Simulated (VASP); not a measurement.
# Rh: 7 runs along one coordinate

System: Rh (P6₃/mmc, 2 atoms in the cell).
Method: Kohn-Sham DFT of a periodic cell, PBEsol, VASP PAW PBE potentials, recommended, no spin polarisation (VASP 6.6.1).

The 7 runs differ only in the geometry, by an even scaling of the cell at fixed fractional positions. The structure derives from a Materials Project entry.

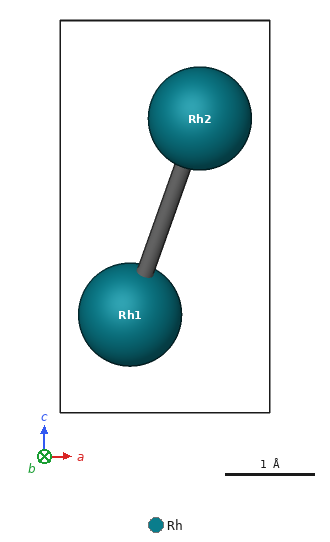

Figure 1. The structure of run 4 (ball-and-stick view of the cell of the calculation, along the b axis; atoms are numbered from 1 in the order of the input). An atom can appear more than once, as a periodic image.

## INCAR of run 4
```
SYSTEM = Rh
ALGO     = Normal         ! electronic algorithm
EDIFF    = 1E-7           ! SCF threshold, eV
ENCUT    = 520            ! plane-wave cutoff, eV
GGA      = PS             ! functional
ISIF     = 2              ! what is computed and relaxed
ISMEAR   = -1             ! smearing method
LASPH    = .TRUE.         ! aspherical terms in the spheres
LCHARG   = .FALSE.        ! write CHGCAR
LREAL    = .FALSE.        ! projectors in reciprocal space
LWAVE    = .FALSE.        ! write WAVECAR
NBANDS   = 22             ! bands
NELM     = 80             ! most SCF steps
PREC     = Accurate       ! precision mode
SIGMA    = 0.05           ! smearing width, eV
```

## KPOINTS of run 4
```
k-points
0
G
  11 11 6
  0 0 0
```

## POSCAR of run 4
```
Rh
1.0
    2.7309790422      0.0000000000      0.0000000000
   -1.3654895211      2.3650972278      0.0000000000
    0.0000000000      0.0000000000      4.4284890000
Rh
2
Direct
    0.3333333333      0.6666666667      0.2500000000
    0.6666666667      0.3333333333      0.7500000000
```

Command:
```bash
cat potpaw_PBE.64/Rh_pv/POTCAR > POTCAR
mpirun -np 1 vasp_std > vasp.out
```

Run 6 differs from it as follows:
```diff
-    2.7309790422      0.0000000000      0.0000000000
-   -1.3654895211      2.3650972278      0.0000000000
-    0.0000000000      0.0000000000      4.4284890000
+    2.7669170982      0.0000000000      0.0000000000
+   -1.3834585491      2.3962204973      0.0000000000
+    0.0000000000      0.0000000000      4.4867652751
```

## Results, with one run withheld

| run | volume per atom (Å³) | free energy per atom, from the lowest run given (meV) | pressure (GPa) |
| --- | --- | --- | --- |
| 1 | 13.444 | 0.00 | 2.41 |
| 2 | 13.730 | 1.03 | −3.68 |
| 3 | 14.016 | 12.26 | −9.04 |
| 4 | 14.302 | 32.44 | −13.73 |
| 5 | 14.588 | 60.45 | −17.83 |
| 6 | 14.874 | ? | ? |
| 7 | 15.160 | 136.21 | −24.55 |

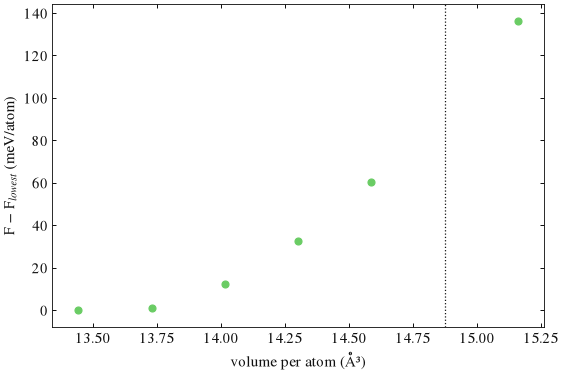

Figure 2. Free energy per atom of the runs given; the dotted line marks run 6.

Fit the runs given and predict run 6.

A cubic polynomial in V^(−2/3) (the Birch–Murnaghan form), fitted to the 6 runs given, misses them by under 0.01 meV per atom. With x = V^(−2/3) − 0.17063 Å⁻², it reads F = 23.387 − 9184.3 x + 8.5198e+05 x² + 3.1043e+06 x³ (meV per atom). At run 6 it gives 95.33 meV per atom, and the run itself gives 95.34. The slope of the fit gives a pressure −dF/dV of −21.30 GPa there, and the run prints −21.41 GPa. The two needn't agree exactly: the fit is approximate, and the printed stress carries an error of its own. The fit has its minimum at 13.559 Å³ per atom, where V d²F/dV² gives 293 GPa. Cell shape and fractional positions are held, so this is the stiffness under even scaling; the relaxed bulk modulus wasn't computed.

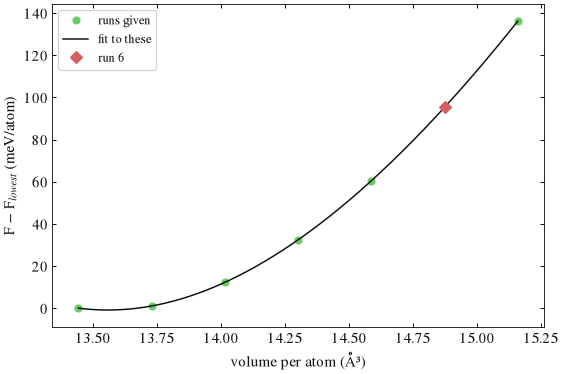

Figure 3. The fit and the withheld run.

## OSZICAR and lines of OUTCAR (run 6)
```
N       E                     dE             d eps       ncg     rms          rms(c)
DAV:   1     0.321939303706E+03    0.32194E+03   -0.19034E+04  2824   0.156E+03
DAV:   2    -0.103588966551E+02   -0.33230E+03   -0.32088E+03  2924   0.466E+02
DAV:   3    -0.172183760256E+02   -0.68595E+01   -0.68181E+01  3314   0.751E+01
DAV:   4    -0.172643999220E+02   -0.46024E-01   -0.46018E-01  3180   0.623E+00
DAV:   5    -0.172651189610E+02   -0.71904E-03   -0.71903E-03  3308   0.809E-01    0.130E+01
DAV:   6    -0.160447664068E+02    0.12204E+01   -0.31249E+00  3068   0.183E+01    0.364E+00
DAV:   7    -0.160173797513E+02    0.27387E-01   -0.37152E-02  3170   0.159E+00    0.186E+00
DAV:   8    -0.160099107862E+02    0.74690E-02   -0.71445E-03  3060   0.970E-01    0.290E-01
DAV:   9    -0.160095489278E+02    0.36186E-03   -0.28564E-04  3296   0.203E-01    0.229E-02
DAV:  10    -0.160095588739E+02   -0.99461E-05   -0.54373E-06  3190   0.240E-02    0.333E-03
DAV:  11    -0.160095587319E+02    0.14198E-06   -0.40977E-07  3260   0.597E-03    0.797E-04
DAV:  12    -0.160095586455E+02    0.86453E-07   -0.14989E-08  1690   0.129E-03
   1 F= -.16009559E+02 E0= -.15993493E+02  d E =-.321308E-01
[... from OUTCAR:]
  free energy    TOTEN  =       -16.00955865 eV
  energy without entropy =      -15.97742781  energy(sigma->0) =      -15.99349323
 E-fermi :  10.4400     XC(G=0): -13.7158     alpha+bet :-17.3647
  free  energy   TOTEN  =       -16.0095586455 eV
  energy  without entropy=      -15.9774278126  energy(sigma->0) =      -15.99349323
```

Wall time of the runs with 2 atoms in the input: PBEsol single point, 22 s; PBEsol equation of state (6 runs), 23 to 32 s each. They ran on one MPI rank of Intel Xeon Platinum 8488C (Sapphire Rapids). The times give a sense of scale, and aren't a controlled comparison. The hosts were shared, so the times are rough.
